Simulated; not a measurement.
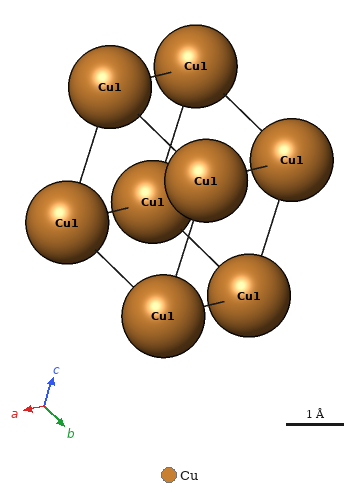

**Figure 1.** The structure as given in the input (spheres-only view of the reduced cell, seen at an oblique angle; atoms are numbered from 1 in the order of the input).

**Cu: a changed input and its effect**

System: Cu (I4/mmm, 1 atom in the cell).
Method of the first run: DFT PBE, scalar-relativistic, plane waves, PAW, no spin polarisation.

The structure derives from an entry of the Crystallography Open Database. Text and figures count atoms from 1; the logs count them from 0 in places.

**The input, the first run**
```yaml
crystal:
  lattice:
    - [0.0, 1.8511716104, 1.8148741278]
    - [1.8148741278, 0.0, 1.8148741278]
    - [1.8148741278, 1.8511716104, 0.0]
  atoms:
    - { symbol: Cu, position: [0.0, 0.0, 0.0] }
basis:
  ecutwfc: 420
kpoints:
  mp_grid: { grid: [28, 28, 28] }
hamiltonian:
  xc: pbe
scf:
  occupations: { method: gaussian, width: 0.15 }
output:
  forces: true
  stress: true
  eigenvalues: true
```

Launched with:
```bash
dft run input.yaml --threads 1 --pin off --max-ram 2560MiB --backend cpu --events-out ev --progress --plain --runs-dir out
```

Hardware: 1 thread of Intel Xeon @ 2.50GHz (Skylake/Cascade Lake), 189 GiB of memory available, shared host.

**Output, shortened to warnings, some set-up lines, iterations and results (the first run)**
```
Basis set: ecut = 420 eV, 259 PW (Γ), exchange–correlation on 36×36×36 points (8 copies of the dense FFT grid, shifted against one another)
Symmetry: 16 space group operations
k-points: 1639 of 21952
Initial density: superposition of atomic densities (neutral atoms: chi_scale 0, normalization atom), corrected by the library's trained network
[...]
SCF iter   1: F=—  HF=-6625.173572 eV  |F-HF|=—  |Δ(HF+E_count)|=         —  Δρ=6.67e-4  dr2=1.03e-5  ethr=1.77e-3  ⟨swp⟩=5.0  Hψ=112796  notcnv=0
SCF iter   2: F=—  HF=-6625.173694 eV  |F-HF|=—  |Δ(HF+E_count)|=   1.22e-4  Δρ=3.70e-4  dr2=4.28e-6  ethr=5.40e-8  ⟨swp⟩=3.1  Hψ=60246  notcnv=0
SCF iter   3: F=—  HF=-6625.173706 eV  |F-HF|=—  |Δ(HF+E_count)|=   1.19e-5  Δρ=1.36e-4  dr2=5.41e-7  ethr=2.25e-8  ⟨swp⟩=2.0  Hψ=31346  notcnv=0
SCF iter   4: F=-6625.173708 eV  HF=-6625.173708 eV  |F-HF|=3.98e-8  |Δ(HF+E_count)|=   1.47e-6  Δρ=2.05e-5  dr2=9.67e-9  ethr=2.85e-9  ⟨swp⟩=2.0  Hψ=31169  notcnv=0
SCF iter   5: F=-6625.173708 eV  HF=-6625.173708 eV  |F-HF|=6.16e-10  |Δ(HF+E_count)|=   4.52e-8  Δρ=1.98e-6  dr2=8.79e-11  ethr=5.09e-11  ⟨swp⟩=2.0  Hψ=31513  notcnv=0
SCF iter   6: F=-6625.173708 eV  HF=-6625.173708 eV  |F-HF|=2.09e-11  |Δ(HF+E_count)|=  9.46e-11  Δρ=1.35e-7  dr2=1.34e-12  ethr=1.00e-12  ⟨swp⟩=1.9  Hψ=74731  notcnv=0
SCF 1 converged in 6 iterations: F = -6625.173708 eV  dr2 = 1.34e-12
SCF converged after 6 iterations
Free energy (F): -6625.173708 eV
Harris-Foulkes:  -6625.173708 eV  (|F-HF|=2.09e-11)
Internal energy: -6625.170633 eV  (E = F + TS)
E sigma→0 (E₀):  -6625.172170 eV
Entropy (-TS):   -0.003074 eV (-3.074 meV/atom)
Fermi energy:    16.110635 eV
--- Per-component energies (eV) ---
  E_band       = -370.615857
  E_kinetic    = 299.551051
  E_local      = -4109.211658  (includes V_loc(G=0)·N_el)
  E_nonlocal   = 390.149795
  E_hartree    = 1808.318386
  E_xc         = -89.307343
  E_vxc        = -115.230794  (∫ρ·V_xc dr)
  E_paw        = -1663.233264  (= ΣΔE_a)
  E_vpaw       = -452.511374  (= ΣTr[D̂ρ^β])
  E_aug_tail   = 0.000266  (compensation charges beyond the density's cutoff)
  E_ewald      = -3261.437866
  E_smearing   = -0.003074  (= −TS)
  E_closure    = -0.000000  (closes the sum)
  Σ components = -6625.173708   (vs F -6625.173708, Δ=0.00e0)
--- Forces (eV/Å), atoms counted from 1 ---
  atom   1  Cu     0.00000000     0.00000000     0.00000000
  max |Σ_I F_I| component: 7.40e-32 eV/Å
--- Stress (GPa, compression-positive) ---
       -2.267708       0.000000       0.000000
        0.000000      -3.466469       0.000000
        0.000000       0.000000      -2.267708
  P = ⅓ Tr σ = -2.6673 GPa (-26.673 kbar)
```

The input of the second run differs as follows (lines with − go, lines with + come):
```diff
+  dispersion: d3bj
+  n_extra_bands: 1
```

How does the second run compare with the first run?

The total energies belong to different models, so their difference says nothing on which is more stable or more accurate. The pressure goes from −2.67 to −10.38 GPa. The dispersion correction adds attraction between all atoms, which pulls the cell inwards and lowers the pressure. The number of SCF iterations is the same.

**Output, shortened to warnings, some set-up lines, iterations and results (the second run)**
```
Basis set: ecut = 420 eV, 259 PW (Γ), exchange–correlation on 36×36×36 points (8 copies of the dense FFT grid, shifted against one another)
Symmetry: 16 space group operations
k-points: 1639 of 21952
Initial density: superposition of atomic densities (neutral atoms: chi_scale 0, normalization atom), corrected by the library's trained network
[...]
SCF iter   1: F=—  HF=-6625.737569 eV  |F-HF|=—  |Δ(HF+E_count)|=         —  Δρ=6.70e-4  dr2=1.06e-5  ethr=1.77e-3  ⟨swp⟩=4.0  Hψ=90134  notcnv=0
SCF iter   2: F=—  HF=-6625.737719 eV  |F-HF|=—  |Δ(HF+E_count)|=   1.50e-4  Δρ=3.62e-4  dr2=3.81e-6  ethr=5.59e-8  ⟨swp⟩=3.0  Hψ=56108  notcnv=0
SCF iter   3: F=—  HF=-6625.737732 eV  |F-HF|=—  |Δ(HF+E_count)|=   1.25e-5  Δρ=1.32e-4  dr2=6.21e-7  ethr=2.01e-8  ⟨swp⟩=2.0  Hψ=27079  notcnv=0
SCF iter   4: F=-6625.737733 eV  HF=-6625.737733 eV  |F-HF|=7.14e-8  |Δ(HF+E_count)|=   9.44e-7  Δρ=2.69e-5  dr2=2.05e-8  ethr=3.27e-9  ⟨swp⟩=2.0  Hψ=27084  notcnv=0
SCF iter   5: F=-6625.737733 eV  HF=-6625.737733 eV  |F-HF|=1.18e-10  |Δ(HF+E_count)|=   7.46e-8  Δρ=2.71e-6  dr2=1.99e-10  ethr=1.08e-10  ⟨swp⟩=2.0  Hψ=25337  notcnv=0
SCF iter   6: F=-6625.737733 eV  HF=-6625.737733 eV  |F-HF|=1.55e-11  |Δ(HF+E_count)|=  3.79e-10  Δρ=1.52e-7  dr2=1.19e-12  ethr=1.04e-12  ⟨swp⟩=1.4  Hψ=57952  notcnv=0
SCF 1 converged in 6 iterations: F = -6625.737733 eV  dr2 = 1.19e-12
SCF converged after 6 iterations
Free energy (F): -6625.737733 eV
Harris-Foulkes:  -6625.737733 eV  (|F-HF|=1.55e-11)
Internal energy: -6625.734659 eV  (E = F + TS)
E sigma→0 (E₀):  -6625.736196 eV
Entropy (-TS):   -0.003074 eV (-3.074 meV/atom)
Fermi energy:    16.110635 eV
--- Per-component energies (eV) ---
  E_band       = -370.615865
  E_kinetic    = 299.551050
  E_local      = -4109.211686  (includes V_loc(G=0)·N_el)
  E_nonlocal   = 390.149797
  E_hartree    = 1808.318410
  E_xc         = -89.307342
  E_vxc        = -115.230793  (∫ρ·V_xc dr)
  E_paw        = -1663.233261  (= ΣΔE_a)
  E_vpaw       = -452.511384  (= ΣTr[D̂ρ^β])
  E_aug_tail   = 0.000266  (compensation charges beyond the density's cutoff)
  E_ewald      = -3261.437866
  E_disp       = -0.564025  (pairwise vdW)
  E_smearing   = -0.003074  (= −TS)
  E_closure    = -0.000000  (closes the sum)
  Σ components = -6625.737733   (vs F -6625.737733, Δ=0.00e0)
--- Forces (eV/Å), atoms counted from 1 ---
  atom   1  Cu     0.00000000     0.00000000     0.00000000
  max |Σ_I F_I| component: 8.63e-32 eV/Å
--- Stress (GPa, compression-positive) ---
       -9.979009       0.000000       0.000000
       -0.000000     -11.187583      -0.000000
        0.000000       0.000000      -9.979009
  P = ⅓ Tr σ = -10.3819 GPa (-103.819 kbar)
```

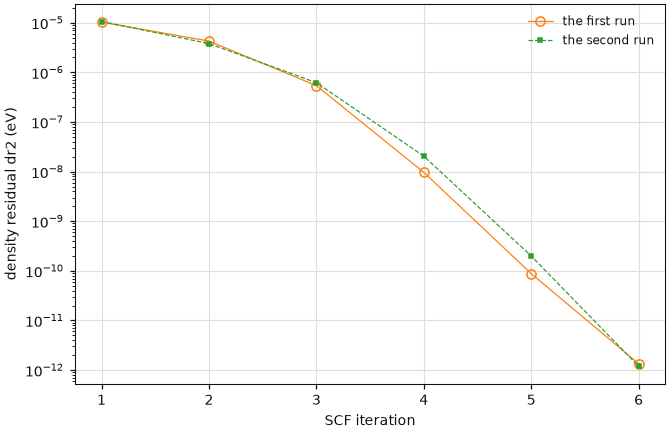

**Figure 2.** Convergence of the two runs: density residual dr2 against the SCF iteration. The first run takes 6 iterations in all, and the second run takes 6.

**The two runs side by side**

| quantity | the first run | the second run |
| --- | --- | --- |
| outcome | converged | converged |
| free energy per atom (eV) | −6625.1737 | −6625.7377 |
| energy per atom, smearing taken to zero (eV) | −6625.1722 | −6625.7362 |
| gap on the mesh (eV) | 0.00 | 0.00 |
| pressure (GPa) | −2.67 | −10.38 |
| largest force (eV/Å) | 0.000 | 0.000 |
| SCF iterations | 6 | 6 |
| irreducible k-points | 1639 | 1639 |
| plane waves at Γ | 259 | 259 |
| wall time (shared host) | 47 s | 38 s |

For the second run: The cell is under a tension of 10.4 GPa at this level, so it is not at its volume of zero pressure.
